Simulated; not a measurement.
# Single-point calculation of C$_{10}$N (part 2 of 3)

C$_{10}$N (slab, 11 atoms in the cell); DFT, RPBE, plane waves, PAW, spin-polarised; cutoff 450 eV, 11×11×1 k-mesh, Gaussian smearing of 0.05 eV, collinear spins. The structure derives from an entry of the Crystallography Open Database.

Geometry of the input (Å; fractional positions):
```
2.5129  0.0000  0.0000
0.0000  2.5129  0.0000
0.0000  0.0000  26.9961
C  0.0000  0.5000  0.3149
C  0.0000  0.0000  0.3478
C  0.5000  0.0000  0.3807
C  0.5000  0.5000  0.4136
C  0.0000  0.5000  0.4465
C  0.0000  -0.0001  0.4794
C  0.5000  -0.0001  0.5123
C  0.5000  0.4998  0.5453
C  0.0000  0.4998  0.5778
C  0.0000  -0.0003  0.6122
N  0.5000  0.9997  0.6419
```

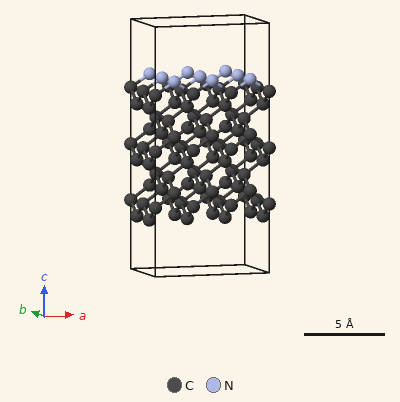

The structure (ball-and-stick view of the 3 × 2 repeat of the cell, with the vacuum cut short, seen slightly off an axis). An atom can appear more than once, as a periodic image.

**The program's output, continued**
```
SCF iter   1: F=—  HF=-2900.881003 eV  |F-HF|=—  |Δ(HF+E_count)|=         —  Δρ=5.48e-2 (↑5.07e-2 ↓5.48e-2)  dr2=9.03e0  dr2_m=1.81e0  M=1.058 μB ∫|m|=1.324 μB  β_m=0.30  ethr=3.10e-3  p=-0.000 e·Å  D=-1.64e-7 V/Å  ΔV_dip=0.00 eV  dr2_dipole=5.86e-1  V_vac-E_F(+/−)=8.16/8.16 eV  ⟨swp⟩=9.2  Hψ=15847  notcnv=0  defer=42
efield: sawtooth ramp at fractional position 0.9584 (placed from the atoms, in the widest stretch of the axis that holds none; the zero of the levels goes with the place), width 0.0400; the density the first Hamiltonian is built on has a dipole p = -0.000 e·Å; the dipole correction subtracts the counter field D = -1.64e-7 V/Å, which shifts the + side's vacuum level by +0.00 eV against the − side's; the planar-averaged density in the ramp window peaks in size at 3.4e-7 e/Å³
preconditioner: auto → Resta (q_TF=auto, 2.185 Å⁻¹)  ε∞=2.3  [insulator: Δε(μ)=0.050 eV  Ē_g=16.493 eV  σ=0.050 eV  W_gap=0.51  n_scr=18 (ndim 8)  ℏωp=19.1 eV  f_vac=0.560  D(μ)=1.35/eV (n_scr^D=10)  ε∞_Penn≈2.3  vacuum switching on, ρ_ref=2.0e-2 e/Å³]
spin=Collinear: Resta preconditioning applied to the charge; magnetization (m = ρ↑ − ρ↓) channel mixes plain (no charge-response kernel on spin).
SCF iter   2: F=—  HF=-2901.813557 eV  |F-HF|=—  |Δ(HF+E_count)|=   9.33e-1  Δρ=6.15e-2 (↑3.58e-2 ↓6.15e-2)  dr2=5.09e1  dr2_m=2.10e0  M=0.274 μB ∫|m|=0.701 μB  β_m=0.30  ethr=3.10e-3  p=0.136 e·Å  D=1.44e-1 V/Å  ΔV_dip=-3.89 eV  dr2_dipole=2.56e1  V_vac-E_F(+/−)=4.99/8.88 eV  ⟨swp⟩=3.9  Hψ=5297  notcnv=0  defer=467  κ⁻¹=1.0e0(r=1)
preconditioner: auto → LDOS  [metal: Δε(μ)=0.008 eV  Ē_g=16.341 eV  σ=0.050 eV  W_gap=0.09  n_scr=18 (ndim 8)  ℏωp=19.1 eV  f_vac=0.561  D(μ)=4.86/eV (n_scr^D=18)]
spin=Collinear: LDOS preconditioning applied to the charge; magnetization (m = ρ↑ − ρ↓) channel mixes plain (no charge-response kernel on spin).
SCF iter   3: F=—  HF=-2900.843233 eV  |F-HF|=—  |Δ(HF+E_count)|=   9.70e-1  Δρ=3.71e-2 (↑3.03e-2 ↓3.71e-2)  dr2=5.34e0  dr2_m=7.04e-1  M=0.578 μB ∫|m|=0.828 μB  β_m=0.30  ethr=3.10e-3  p=0.042 e·Å  D=4.44e-2 V/Å  ΔV_dip=-1.20 eV  dr2_dipole=1.36e0  V_vac-E_F(+/−)=7.51/8.71 eV  ⟨swp⟩=2.6  Hψ=3760  notcnv=0  defer=445  κ⁻¹=3.6e-3(r=2)
SCF iter   4: F=—  HF=-2900.491761 eV  |F-HF|=—  |Δ(HF+E_count)|=   3.51e-1  Δρ=2.49e-2 (↑2.49e-2 ↓1.42e-2)  dr2=5.63e0  dr2_m=4.37e-1  M=0.545 μB ∫|m|=0.712 μB  β_m=0.30  ethr=3.10e-3  p=-0.015 e·Å  D=-1.62e-2 V/Å  ΔV_dip=0.44 eV  dr2_dipole=2.40e0  V_vac-E_F(+/−)=8.27/7.84 eV  ⟨swp⟩=2.8  Hψ=5360  notcnv=0  defer=465  κ⁻¹=1.0e-3(r=3)
SCF iter   5: F=—  HF=-2900.482442 eV  |F-HF|=—  |Δ(HF+E_count)|=   9.32e-3  Δρ=1.58e-2 (↑1.46e-2 ↓1.58e-2)  dr2=1.21e0  dr2_m=3.22e-1  M=0.390 μB ∫|m|=0.591 μB  β_m=0.30  ethr=3.10e-3  p=0.015 e·Å  D=1.59e-2 V/Å  ΔV_dip=-0.43 eV  dr2_dipole=6.45e-1  V_vac-E_F(+/−)=7.67/8.10 eV  ⟨swp⟩=2.5  Hψ=3825  notcnv=0  defer=464  κ⁻¹=2.8e-4(r=4)
SCF iter   6: F=—  HF=-2900.566514 eV  |F-HF|=—  |Δ(HF+E_count)|=   8.41e-2  Δρ=1.28e-2 (↑1.28e-2 ↓8.88e-3)  dr2=6.23e-1  dr2_m=1.76e-1  M=0.392 μB ∫|m|=0.551 μB  β_m=0.30  ethr=2.68e-3  p=-0.026 e·Å  D=-2.81e-2 V/Å  ΔV_dip=0.76 eV  dr2_dipole=2.90e-1  V_vac-E_F(+/−)=8.26/7.51 eV  ⟨swp⟩=2.4  Hψ=3990  notcnv=0  defer=453  κ⁻¹=9.5e-5(r=5)
SCF iter   7: F=—  HF=-2900.611352 eV  |F-HF|=—  |Δ(HF+E_count)|=   4.48e-2  Δρ=1.08e-2 (↑9.14e-3 ↓1.08e-2)  dr2=1.24e-1  dr2_m=1.53e-1  M=0.279 μB ∫|m|=0.437 μB  β_m=0.30  ethr=1.39e-3  p=-0.019 e·Å  D=-2.01e-2 V/Å  ΔV_dip=0.54 eV  dr2_dipole=6.54e-2  V_vac-E_F(+/−)=8.09/7.54 eV  ⟨swp⟩=2.1  Hψ=2762  notcnv=0  defer=453  κ⁻¹=6.6e-5(r=6)
SCF iter   8: F=—  HF=-2900.654730 eV  |F-HF|=—  |Δ(HF+E_count)|=   4.34e-2  Δρ=8.37e-3 (↑6.95e-3 ↓8.37e-3)  dr2=6.42e-2  dr2_m=9.09e-2  M=0.274 μB ∫|m|=0.401 μB  β_m=0.30  ethr=2.76e-4  p=-0.024 e·Å  D=-2.50e-2 V/Å  ΔV_dip=0.67 eV  dr2_dipole=3.44e-2  V_vac-E_F(+/−)=8.21/7.54 eV  ⟨swp⟩=2.0  Hψ=3249  notcnv=0  defer=457  κ⁻¹=1.7e-6(r=7)
SCF iter   9: F=—  HF=-2900.686398 eV  |F-HF|=—  |Δ(HF+E_count)|=   3.17e-2  Δρ=7.94e-3 (↑7.94e-3 ↓6.26e-3)  dr2=1.30e-1  dr2_m=7.78e-2  M=0.194 μB ∫|m|=0.315 μB  β_m=0.30  ethr=1.43e-4  p=-0.029 e·Å  D=-3.12e-2 V/Å  ΔV_dip=0.84 eV  dr2_dipole=6.55e-2  V_vac-E_F(+/−)=8.29/7.44 eV  ⟨swp⟩=2.0  Hψ=2712  notcnv=0  defer=458  κ⁻¹=6.6e-7(r=8)
SCF iter  10: F=—  HF=-2900.704496 eV  |F-HF|=—  |Δ(HF+E_count)|=   1.81e-2  Δρ=5.61e-3 (↑5.29e-3 ↓5.61e-3)  dr2=9.75e-4  dr2_m=4.64e-2  M=0.195 μB ∫|m|=0.292 μB  β_m=0.57  ethr=1.43e-4  p=-0.024 e·Å  D=-2.55e-2 V/Å  ΔV_dip=0.69 eV  dr2_dipole=2.83e-4  V_vac-E_F(+/−)=8.17/7.48 eV  ⟨swp⟩=1.8  Hψ=2909  notcnv=0  defer=458
Mixer restart at iter 10: flushing history
spin-set hold released at iteration 10 (site moments contracting): the magnetisation degrees of freedom join the quasi-Newton model from the next iteration; the mixer history was flushed
SCF iter  11: F=—  HF=-2900.728686 eV  |F-HF|=—  |Δ(HF+E_count)|=   2.42e-2  Δρ=4.25e-3 (↑3.76e-3 ↓4.25e-3)  dr2=8.30e-3  dr2_m=2.50e-2  M=0.138 μB ∫|m|=0.214 μB  β_m=0.65  ethr=2.17e-6  p=-0.024 e·Å  D=-2.55e-2 V/Å  ΔV_dip=0.69 eV  dr2_dipole=4.26e-3  V_vac-E_F(+/−)=8.18/7.49 eV  ⟨swp⟩=3.4  Hψ=5973  notcnv=0  defer=450
density mixer auto → msr1: a metal under ldos (density of states about μ 0.61 of a free-electron gas's, 18 screened modes)
SCF iter  12: F=—  HF=-2900.745756 eV  |F-HF|=—  |Δ(HF+E_count)|=   1.71e-2  Δρ=3.06e-3 (↑3.06e-3 ↓2.86e-3)  dr2=7.44e-4  dr2_m=1.35e-2  M=0.090 μB ∫|m|=0.145 μB  β_m=0.82  ethr=2.17e-6  p=-0.025 e·Å  D=-2.64e-2 V/Å  ΔV_dip=0.71 eV  dr2_dipole=2.52e-4  V_vac-E_F(+/−)=8.19/7.48 eV  ⟨swp⟩=3.3  Hψ=4514  notcnv=0  defer=450
SCF iter  13: F=—  HF=-2900.761733 eV  |F-HF|=—  |Δ(HF+E_count)|=   1.60e-2  Δρ=1.29e-3 (↑8.72e-4 ↓1.29e-3)  dr2=1.01e-1  dr2_m=3.98e-4  M=-0.006 μB ∫|m|=0.021 μB  β_m=0.86  ethr=1.65e-6  p=-0.029 e·Å  D=-3.08e-2 V/Å  ΔV_dip=0.83 eV  dr2_dipole=5.35e-2  V_vac-E_F(+/−)=8.25/7.42 eV  ⟨swp⟩=4.5  Hψ=6580  notcnv=0  defer=449  recentre
SCF iter  14: F=—  HF=-2900.759874 eV  |F-HF|=—  |Δ(HF+E_count)|=   1.86e-3  Δρ=1.53e-3 (↑1.53e-3 ↓5.83e-4)  dr2=5.09e-2  dr2_m=1.20e-3  M=0.036 μB ∫|m|=0.051 μB  β_m=0.93  ethr=1.65e-6  p=-0.027 e·Å  D=-2.90e-2 V/Å  ΔV_dip=0.78 eV  dr2_dipole=2.66e-2  V_vac-E_F(+/−)=8.22/7.44 eV  ⟨swp⟩=3.3  Hψ=4966  notcnv=0  defer=453
SCF iter  15: F=—  HF=-2900.760670 eV  |F-HF|=—  |Δ(HF+E_count)|=   7.95e-4  Δρ=1.02e-3 (↑1.02e-3 ↓6.76e-4)  dr2=4.60e-2  dr2_m=4.08e-4  M=0.024 μB ∫|m|=0.031 μB  β_m=0.67  ethr=1.65e-6  p=-0.028 e·Å  D=-3.01e-2 V/Å  ΔV_dip=0.81 eV  dr2_dipole=2.41e-2  V_vac-E_F(+/−)=8.26/7.45 eV  ⟨swp⟩=3.4  Hψ=4631  notcnv=0  defer=450
SCF iter  16: F=—  HF=-2900.760030 eV  |F-HF|=—  |Δ(HF+E_count)|=   6.39e-4  Δρ=4.57e-4 (↑4.57e-4 ↓3.38e-4)  dr2=1.09e-2  dr2_m=5.60e-5  M=0.008 μB ∫|m|=0.011 μB  β_m=0.58  ethr=1.65e-6  p=-0.026 e·Å  D=-2.80e-2 V/Å  ΔV_dip=0.76 eV  dr2_dipole=6.00e-3  V_vac-E_F(+/−)=8.22/7.47 eV  ⟨swp⟩=2.4  Hψ=3765  notcnv=0  defer=450
SCF iter  17: F=—  HF=-2900.759858 eV  |F-HF|=—  |Δ(HF+E_count)|=   1.72e-4  Δρ=2.22e-4 (↑2.15e-4 ↓2.22e-4)  dr2=2.88e-3  dr2_m=2.27e-5  M=0.002 μB ∫|m|=0.005 μB  β_m=0.79  ethr=1.65e-6  p=-0.025 e·Å  D=-2.68e-2 V/Å  ΔV_dip=0.72 eV  dr2_dipole=1.57e-3  V_vac-E_F(+/−)=8.20/7.47 eV  ⟨swp⟩=2.4  Hψ=3080  notcnv=0  defer=450
SCF iter  18: F=—  HF=-2900.759808 eV  |F-HF|=—  |Δ(HF+E_count)|=   5.06e-5  Δρ=6.31e-5 (↑6.31e-5 ↓4.87e-5)  dr2=7.83e-5  dr2_m=2.57e-6  M=0.001 μB ∫|m|=0.003 μB  β_m=0.83  ethr=1.65e-6  p=-0.024 e·Å  D=-2.58e-2 V/Å  ΔV_dip=0.70 eV  dr2_dipole=3.98e-5  V_vac-E_F(+/−)=8.17/7.48 eV  ⟨swp⟩=1.8  Hψ=2183  notcnv=0  defer=450
SCF iter  19: F=—  HF=-2900.759808 eV  |F-HF|=—  |Δ(HF+E_count)|=   5.44e-7  Δρ=1.97e-5 (↑1.57e-5 ↓1.97e-5)  dr2=1.52e-6  dr2_m=2.70e-7  M=0.001 μB ∫|m|=0.001 μB  β_m=0.76  ethr=1.74e-7  p=-0.024 e·Å  D=-2.56e-2 V/Å  ΔV_dip=0.69 eV  dr2_dipole=2.03e-7  V_vac-E_F(+/−)=8.17/7.48 eV  ⟨swp⟩=2.3  Hψ=3790  notcnv=0  defer=453
SCF iter  20: F=—  HF=-2900.759809 eV  |F-HF|=—  |Δ(HF+E_count)|=   5.88e-7  Δρ=8.70e-6 (↑5.19e-6 ↓8.70e-6)  dr2=1.06e-6  dr2_m=4.36e-8  M=0.001 μB ∫|m|=0.001 μB  β_m=0.71  ethr=3.37e-9  p=-0.024 e·Å  D=-2.56e-2 V/Å  ΔV_dip=0.69 eV  dr2_dipole=5.18e-7  V_vac-E_F(+/−)=8.17/7.48 eV  ⟨swp⟩=3.2  Hψ=4818  notcnv=0  defer=453
SCF iter  21: F=—  HF=-2900.759809 eV  |F-HF|=—  |Δ(HF+E_count)|=   1.01e-7  Δρ=4.29e-6 (↑2.83e-6 ↓4.29e-6)  dr2=5.15e-7  dr2_m=6.66e-9  M=0.001 μB ∫|m|=0.001 μB  β_m=0.69  ethr=2.34e-9  p=-0.024 e·Å  D=-2.56e-2 V/Å  ΔV_dip=0.69 eV  dr2_dipole=2.59e-7  V_vac-E_F(+/−)=8.17/7.48 eV  ⟨swp⟩=2.4  Hψ=3427  notcnv=0  defer=453
SCF iter  22: F=—  HF=-2900.759809 eV  |F-HF|=—  |Δ(HF+E_count)|=   1.26e-8  Δρ=1.16e-6 (↑9.74e-7 ↓1.16e-6)  dr2=2.35e-9  dr2_m=1.44e-9  M=0.001 μB ∫|m|=0.001 μB  β_m=0.71  ethr=2.22e-10  p=-0.024 e·Å  D=-2.56e-2 V/Å  ΔV_dip=0.69 eV  dr2_dipole=2.64e-10  V_vac-E_F(+/−)=8.17/7.48 eV  ⟨swp⟩=18.2  Hψ=17276  notcnv=0
SCF iter  23: F=—  HF=-2900.759809 eV  |F-HF|=—  |Δ(HF+E_count)|=   4.61e-9  Δρ=9.08e-7 (↑8.08e-7 ↓9.08e-7)  dr2=2.69e-10  dr2_m=1.12e-9  M=0.001 μB ∫|m|=0.001 μB  β_m=0.86  ethr=5.21e-12  p=-0.024 e·Å  D=-2.56e-2 V/Å  ΔV_dip=0.69 eV  dr2_dipole=5.57e-11  V_vac-E_F(+/−)=8.17/7.48 eV  ⟨swp⟩=4.7  Hψ=6101  notcnv=0
SCF iter  24: F=—  HF=-2900.759809 eV  |F-HF|=—  |Δ(HF+E_count)|=   2.56e-9  Δρ=8.04e-7 (↑7.64e-7 ↓8.04e-7)  dr2=1.87e-10  dr2_m=9.42e-10  M=0.001 μB ∫|m|=0.001 μB  β_m=0.93  ethr=1.00e-12  p=-0.024 e·Å  D=-2.56e-2 V/Å  ΔV_dip=0.69 eV  dr2_dipole=4.96e-11  V_vac-E_F(+/−)=8.17/7.48 eV  ⟨swp⟩=4.4  Hψ=5608  notcnv=0
SCF iter  25: F=—  HF=-2900.759809 eV  |F-HF|=—  |Δ(HF+E_count)|=   4.06e-9  Δρ=7.00e-7 (↑6.85e-7 ↓7.00e-7)  dr2=1.22e-10  dr2_m=7.26e-10  M=0.000 μB ∫|m|=0.001 μB  β_m=0.96  ethr=1.00e-12  p=-0.024 e·Å  D=-2.56e-2 V/Å  ΔV_dip=0.69 eV  dr2_dipole=1.87e-12  V_vac-E_F(+/−)=8.17/7.48 eV  ⟨swp⟩=4.7  Hψ=6289  notcnv=0
SCF iter  26: F=—  HF=-2900.759809 eV  |F-HF|=—  |Δ(HF+E_count)|=   4.53e-9  Δρ=5.80e-7 (↑5.80e-7 ↓5.52e-7)  dr2=1.19e-10  dr2_m=4.82e-10  M=0.000 μB ∫|m|=0.000 μB  β_m=0.98  ethr=1.00e-12  p=-0.024 e·Å  D=-2.56e-2 V/Å  ΔV_dip=0.69 eV  dr2_dipole=1.00e-11  V_vac-E_F(+/−)=8.17/7.48 eV  ⟨swp⟩=4.7  Hψ=6497  notcnv=0
SCF iter  27: F=-2900.759809 eV  HF=-2900.759809 eV  |F-HF|=2.20e-10  |Δ(HF+E_count)|=   8.51e-9  Δρ=2.87e-7 (↑2.87e-7 ↓1.52e-7)  dr2=5.52e-10  dr2_m=1.83e-11  M=0.000 μB ∫|m|=0.000 μB  ethr=1.00e-12  p=-0.024 e·Å  D=-2.56e-2 V/Å  ΔV_dip=0.69 eV  dr2_dipole=6.62e-11  V_vac-E_F(+/−)=8.17/7.48 eV  ⟨swp⟩=6.8  Hψ=9896  notcnv=0
SCF 1 converged in 27 iterations: F = -2900.759809 eV  dr2 = 5.52e-10
  greatest PAW one-centre occupation: 0.816 electrons in one spin orbital (limit 2), on the N atom at site 10 (counted from 0), in its partial waves of l = 0
```

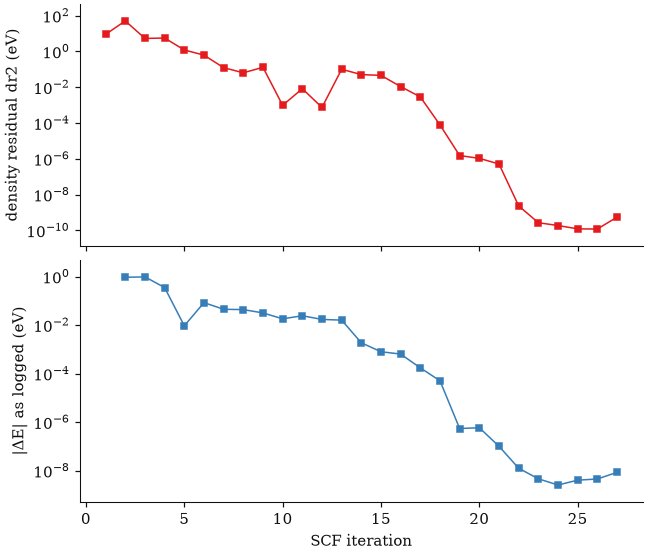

Convergence of the self-consistent field: density residual dr2 and size of the energy change against the SCF iteration. The residual falls unevenly and jumps up by a factor of two or more 5 times on the way down.

The run behind this (11 atoms in its input) took 56 s (wall time) on 2 threads of Arm Neoverse V2, with a peak memory of 0.61 GiB. The command was `dft run input.yaml --threads 2 --pin off --max-ram 5120MiB --backend cpu --events-out ev --progress --plain --runs-dir out`. The host was shared, and the program was a development build.
